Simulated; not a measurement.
System: rocksalt MgS, space group Fm-3m, 2 atoms in the primitive cell, relaxed with r2SCAN; unstrained, cubic a = 5.203 Å. The cell is strained along z with the other two lengths held; symmetry fixes the atoms. Points keep the names of the unstrained cell; those that the strain makes unlike carry their directions on the cubic axes x, y, z. Computed with an electronic-structure code: PBE, built-in PAW set, no spin polarisation, no spin-orbit coupling, 8×8×8 k mesh, 420 eV cutoff, Fermi-Dirac smearing of 0.02 eV.

At 0 % the lowest conduction levels at the points plotted lie 2.79 eV (X [100]/[010]), 2.79 eV (X [001]) and 3.72 eV (Γ) above the valence top at Γ.

How does each level move from −2.9 % to +5.45 %?

Answer. X [100]/[010] falls by 0.39 eV, X [001] goes from 2.71 through a maximum of 2.79 eV near 0 % to 2.75 eV and Γ falls by 0.72 eV. Unstrained, the X points are equivalent. At +5.45 % the lowest conduction level is 2.48 eV at X [100]/[010] and 2.75 eV at X [001] above the valence top, a splitting of 0.26 eV, or 48 meV for each 1 % of strain on average.

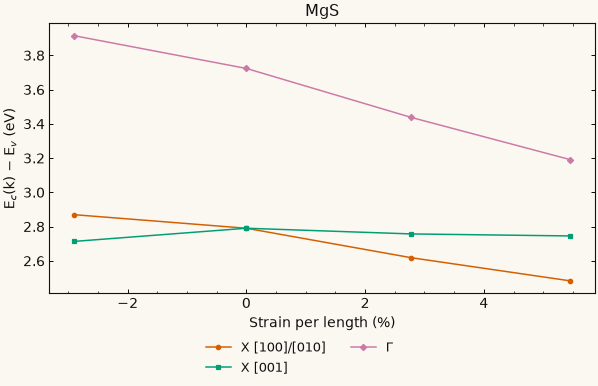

Lowest conduction level at each named k point, counted from the valence-band top at Γ.

```csv
strain,X [100]/[010] (eV),X [001] (eV),Γ (eV)
−2.9 %,2.87,2.71,3.91
0 %,2.79,2.79,3.72
+2.78 %,2.62,2.76,3.44
+5.45 %,2.48,2.75,3.19
```

The strain splits the threefold valence top at Γ, and levels count from its highest part. LDA, GGA and most meta-GGA functionals understate gaps. The usual form of MgS is rocksalt.

Time and hardware: 4 timed runs behind this (PBE single point; inputs of 2 atoms) took 0.31 to 0.58 s of wall time each, on 4 threads of various AMD EPYC, Arm Neoverse and Intel Xeon processors. Launch command: `dft run input.yaml --threads 4 --pin off --max-ram 5529MiB --backend cpu --events-out ev --progress --plain --runs-dir out`. The hosts were shared, so the times are rough. The program was a development build.
